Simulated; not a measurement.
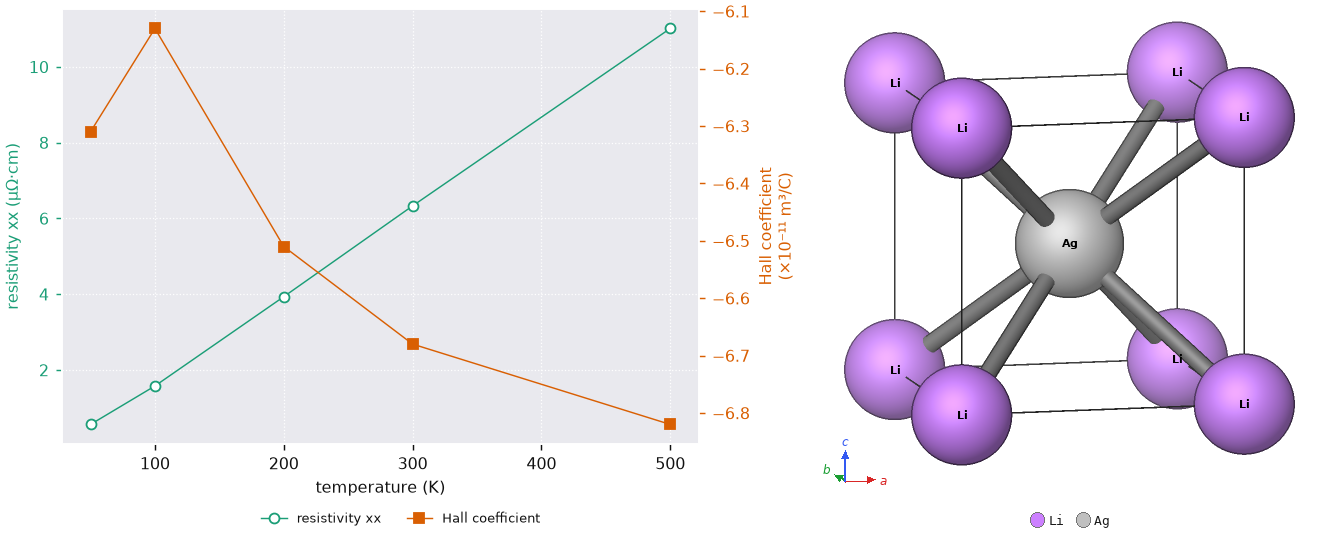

The figure shows the resistivity xx and Hall coefficient against temperature for LiAg, space group Pm-3m (No. 221). The conventional cell is drawn beside the plot.

The given structure:
```
Li Ag
1.0
     3.16947    0.00000    0.00000
     0.00000    3.16947    0.00000
     0.00000    0.00000    3.16947
Li Ag
1 1
Direct
  0.00000 0.00000 0.00000
  0.50000 0.50000 0.50000
```

Method: plane-wave density functional theory, PAW datasets, Methfessel-Paxton smearing 0.2 eV: resistivity and Hall coefficient from the Boltzmann equation with scattering by harmonic phonons alone, displaced supercell. Level: PBE, no spin polarisation.

PAW set soft_2; wave cutoff 420 eV; k mesh 10×10×10; supercell (2, 2, 2); fine mesh 20×20×20.

The resistivity zz equals the resistivity xx.

Q: Read off the course of the resistivity xx.

A: It rises from 0.6 μΩ·cm at temperature 50 K to 11.0 μΩ·cm at 500 K.

Q: Read off the course of the Hall coefficient.

A: It goes from −6.31 ×10⁻¹¹ m³/C at temperature 50 K to −6.82 ×10⁻¹¹ m³/C at 500 K, not monotonically, with a high of −6.13 ×10⁻¹¹ m³/C at 100 K.

Q: What does the calculation give for the transport lambda xx?

A: 0.297.

Q: What does the calculation give for the transport lambda zz?

A: 0.297.

Q: What does the calculation give for the plasma energy xx?

A: 7.27 eV.

Limits of the calculation: not converged in the fine mesh; small supercell, couplings not converged in it.

The PBE phonon run behind this took 29 s of wall time on 8 threads of Arm Neoverse V1, with a peak memory of 1.8 GiB. Launch command: `dft run input.yaml --threads 8 --pin off --max-ram 15360MiB --backend cpu --events-out ev --progress --plain --runs-dir out`. The host was shared with other jobs. The program was a development build.
